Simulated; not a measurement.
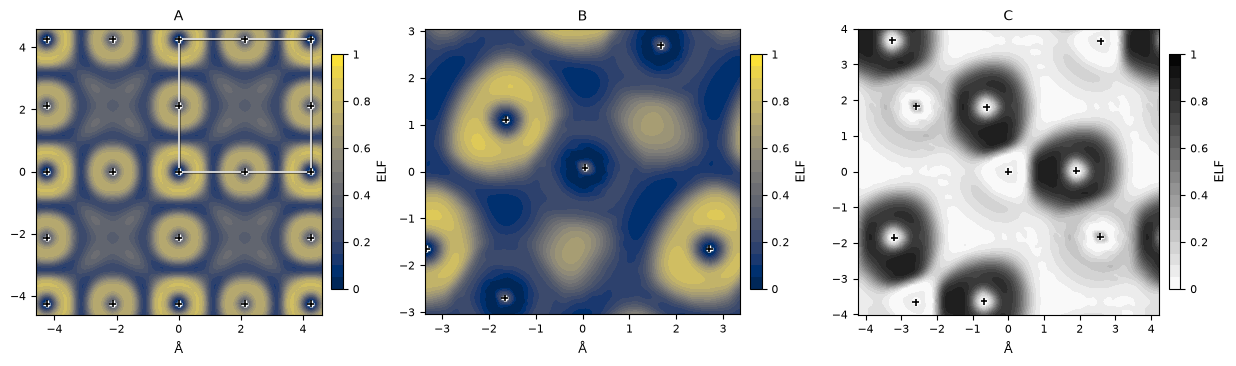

The ELF of 3 systems, each on a plane through atoms (crosses mark nuclei in the plane).

Level of theory: DFT PBE, scalar-relativistic, plane waves, PAW.

System 1: LiAl4Ga4N8 (cell with a defect), the (001) plane of the calculation cell. The program warned that a starting moment wasn't kept; spin-polarised, but the moments vanished.

```xyz
17
Lattice="1.5861 -2.7472 5.1428 1.5861 -2.7472 -5.1428 3.1722 5.4944 0.0000" Properties=species:S:1:pos:R:3 pbc="T T T"
Al    3.1642   -0.0052    5.1233
Al    3.2524    0.0458    0.0052
Al    6.2687    0.0142    0.1186
Al    4.7332    2.6737    0.1186
Ga    3.1237   -1.8043    2.4857
Ga    3.1720   -1.8879   -2.6571
Ga    4.6879    0.8745    2.6260
Ga    4.7483    0.9094   -2.5139
N     3.1495   -1.8051    0.5107
N     1.5981    0.8820    0.5106
N     4.7454    0.9077    0.6929
N     3.1630    3.6571    0.6347
N     3.1261   -0.0272    3.2298
N     3.1357   -0.0216   -1.9221
N     4.7337    2.7200    3.3383
N     4.7229    2.7387   -1.8044
Li    1.5978   -0.9096   -1.2077
```

System 2: AlGaN2, the (010) plane of the calculation cell. Space group P-4m2; a cell that goes back to a database of computed crystals (as listed there, or changed since), not necessarily the ambient phase.

```
Al Ga N
1.0
     0.00000   -6.33655    4.46314
     0.00000    6.33655    4.46314
    -6.33655    0.00000   -4.46314
Al Ga N
8 8 16
Direct
  0.50000 0.25000 0.25000
  0.25000 0.50000 0.25000
  0.75000 0.00000 0.25000
  0.00000 0.75000 0.25000
  0.75000 0.50000 0.75000
  0.00000 0.25000 0.75000
  0.50000 0.75000 0.75000
  0.25000 0.00000 0.75000
  0.75000 0.25000 0.00000
  0.50000 0.50000 0.00000
  0.00000 0.00000 0.00000
  0.25000 0.75000 0.00000
  0.00000 0.50000 0.50000
  0.25000 0.25000 0.50000
  0.75000 0.75000 0.50000
  0.50000 0.00000 0.50000
  0.74414 0.24414 0.25000
  0.49414 0.49414 0.25000
  0.99414 0.99414 0.25000
  0.24414 0.74414 0.25000
  0.99414 0.49414 0.75000
  0.24414 0.24414 0.75000
  0.74414 0.74414 0.75000
  0.49414 0.99414 0.75000
  0.50586 0.25586 0.50000
  0.25586 0.50586 0.50000
  0.75586 0.00586 0.50000
  0.00586 0.75586 0.50000
  0.75586 0.50586 0.00000
  0.00586 0.25586 0.00000
  0.50586 0.75586 0.00000
  0.25586 0.00586 0.00000
```

System 3: Mo2N, the (001) plane of the conventional cell. Space group I4₁/amd; computed without spin polarisation.

```cif
data_structure
_symmetry_space_group_name_H-M 'P 1'
_symmetry_Int_Tables_number 1
_cell_length_a 4.2534
_cell_length_b 4.2534
_cell_length_c 8.0294
_cell_angle_alpha 90.000
_cell_angle_beta 90.000
_cell_angle_gamma 90.000
_cell_volume 145.27
loop_
_atom_site_label
_atom_site_type_symbol
_atom_site_fract_x
_atom_site_fract_y
_atom_site_fract_z
_atom_site_occupancy
Mo1 Mo 0.00000 0.00000 0.26068 1
Mo2 Mo 0.50000 0.50000 0.76068 1
Mo3 Mo 0.50000 0.00000 0.01068 1
Mo4 Mo 0.00000 0.50000 0.51068 1
Mo5 Mo 0.50000 0.00000 0.48932 1
Mo6 Mo 0.00000 0.50000 0.98932 1
Mo7 Mo 0.00000 0.00000 0.73932 1
Mo8 Mo 0.50000 0.50000 0.23932 1
N1 N 0.00000 0.00000 0.00000 1
N2 N 0.50000 0.50000 0.50000 1
N3 N 0.00000 0.50000 0.25000 1
N4 N 0.50000 0.00000 0.75000 1
```

Q: Which map belongs to which system?

A: Panel A is system 3, Mo2N: the plane holds Mo and N. Panel B is system 1, LiAl4Ga4N8: the plane holds Ga and N. Panel C is system 2, AlGaN2: the plane holds Al, Ga and N. Al–N (1.91 Å): the ELF peaks at about 0.90 between the atoms, as expected for a polar covalent bond.

Wall-clock times: PBE single point (32 atoms), 12 s on 4 threads of Arm Neoverse N1; PBE relaxation (17 atoms), 37 s on 4 threads of Intel Xeon Platinum 8259CL (Skylake/Cascade Lake); PBE cell relaxation (6 atoms), 4.3 min on one thread of Arm Neoverse V1. Launch command of the longest: `dft run input.yaml --threads 1 --pin off --max-ram 2560MiB --backend cpu --events-out ev --progress --plain --runs-dir out`. The times give a sense of scale, and aren't a controlled comparison. The hosts were shared, so the times are rough. The program was a development build.
